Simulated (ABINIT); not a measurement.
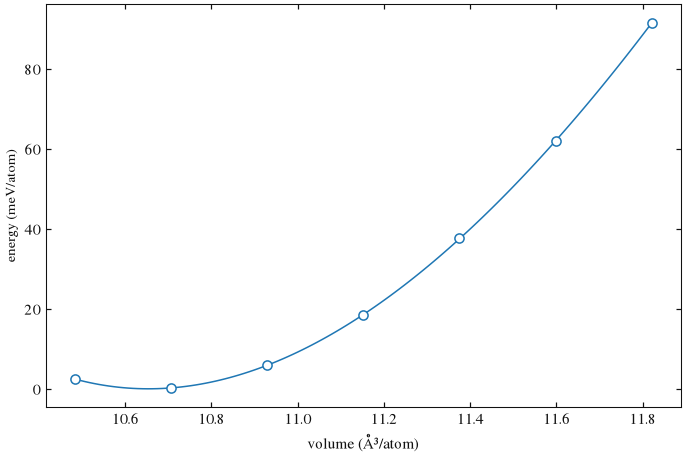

Plotted: energy against volume for HfO₂, space group Fm-3m (No. 225).

The given structure:
```cif
data_structure
_symmetry_space_group_name_H-M 'P 1'
_symmetry_Int_Tables_number 1
_cell_length_a 3.6169
_cell_length_b 3.6169
_cell_length_c 3.6169
_cell_angle_alpha 60.000
_cell_angle_beta 60.000
_cell_angle_gamma 60.000
_cell_volume 33.46
loop_
_atom_site_label
_atom_site_type_symbol
_atom_site_fract_x
_atom_site_fract_y
_atom_site_fract_z
_atom_site_occupancy
Hf1 Hf 0.00000 0.00000 0.00000 1
O1 O 0.75000 0.75000 0.75000 1
O2 O 0.25000 0.25000 0.25000 1
```

How it was computed, with ABINIT 10.8.3: plane-wave DFT, no spin polarisation; energies at scaled volumes of the given cell, shape and fractions fixed, counted from the fit's minimum, third-order Birch-Murnaghan fit. Level: r2SCAN.

- k mesh: 5×5×5
- occupations: Fermi–Dirac
- smearing width: 0.05 eV
- potentials: JTH PAW PBE v2.0
- wave cutoff: 761.9 eV
- program settings: ecut fine grid 1360.57 eV

This calculation gives: equilibrium volume 10.65 Å³/atom and bulk modulus 278 GPa.

Now Hf is replaced by Zr on all its sites, which gives ZrO₂ in the same structure. Predict the effect.

The equilibrium volume rises from 10.65 to 10.96 Å³/atom (+2.9 %) and the bulk modulus falls from 278 to 257 GPa (−7.6 %).

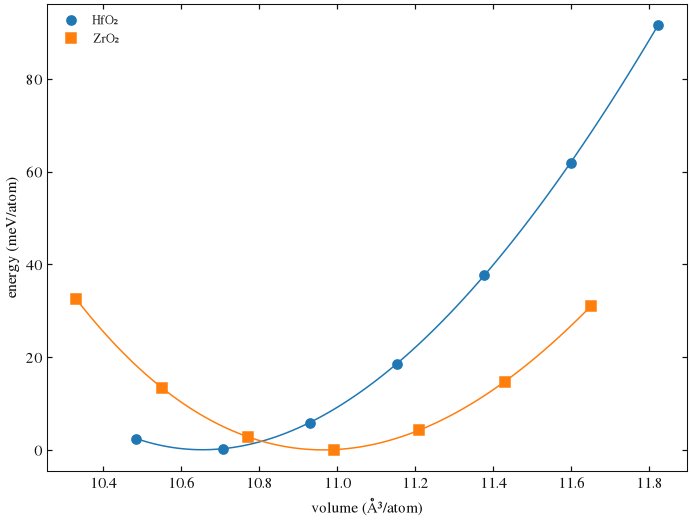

The two results together.

For HfO₂, limits of the calculation: coarse k mesh; pressures at fixed basis lie under the slope of the energies.

For ZrO₂, limits of the calculation: pressures at fixed basis lie under the slope of the energies.

V0 and the bulk modulus come from third-order Birch–Murnaghan fits.

Cost: of two timed runs behind this (r2SCAN equation of state; inputs of 3 atoms), the shorter took 3.5 min of wall time and the longer 8 min, on 1 to 4 threads or MPI ranks of Arm Neoverse N1 or Arm Neoverse V2. Launch command of the longer: `abinit run.abi > log 2>&1`. The hosts were shared with other jobs, which can slow a run.
